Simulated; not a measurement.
System: substitution (removed Si, added Zn) in Si.

Starting cell:
```yaml
crystal:
  lattice:
    - [0.00000, 2.73500, 2.73500]
    - [2.73500, 0.00000, 2.73500]
    - [2.73500, 2.73500, 0.00000]
  atoms:
    - { symbol: Si, position: [0.75000, 0.75000, 0.75000] }
    - { symbol: Si, position: [0.50000, 0.50000, 0.50000] }
```

Computed with an electronic-structure code: charge states of a point defect in a periodic supercell, each relaxed, energies over the elements' standard states with the Fermi level at the host's valence band top, point-charge and potential alignment terms added, no band filling term, levels over that top; plane waves with PAW datasets; energies extrapolated to zero smearing. Level: PBE, allowed.

- host atoms in supercell: 54
- wave cutoff: 420 eV
- k mesh: 2×2×2
- occupations: Gaussian
- smearing width: 0.01 eV
- k shift: (0, 0, 0) (mesh steps)
- start displacement: 0.06 Å
- defect kind: substitution
- removed element: Si
- added element: Zn
- defect place: (0.75, 0.75, 0.75) (fraction of the host cell vector)
- host gap: 0.608 eV
- static dielectric xx yy zz: (12.98, 12.98, 12.98)

What does the calculation give for the formation energy of each charge state against the Fermi level?

The stable charge changes at 0.29 eV (0/−1) above the valence band top. The lowest state is 0 at the valence band top, −1 at mid-gap and −1 at the conduction band bottom, 0.61 eV higher. With the Fermi level at mid-gap the formation energy is 1.6 eV against the elements' standard states.

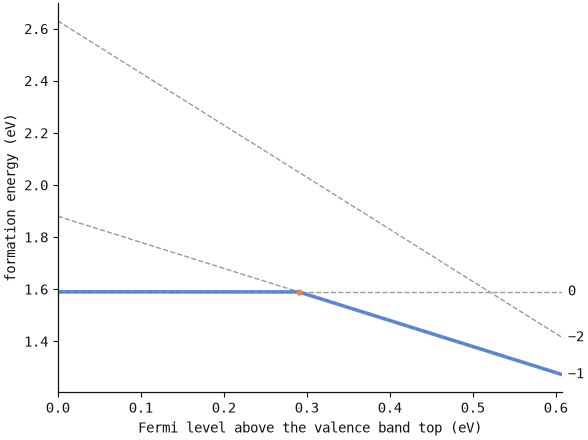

The thick line follows the lowest charge state; the axis spans the host's computed gap.

Caveats: a crossing between the sampled k points may be missed; charged cell in a neutralising background; coarse k mesh; fractional moment from partly filled bands; narrow smearing for a metal; potential alignment in doubt; random start near the defect, other minima possible; small supercell.

Wall times with 54 atoms in the input: PBE single point, 3.3 s; PBE relaxation (3 runs), 30 s to 1.7 min each. They ran on 8 threads of AMD EPYC 9R45 (Zen 5). Launch command: `dft run input.yaml --threads 8 --pin off --max-ram 20480MiB --backend cpu --events-out ev --progress --plain --runs-dir out`. Each time covers all that its run computed. The machines were shared, and the program was a development build.
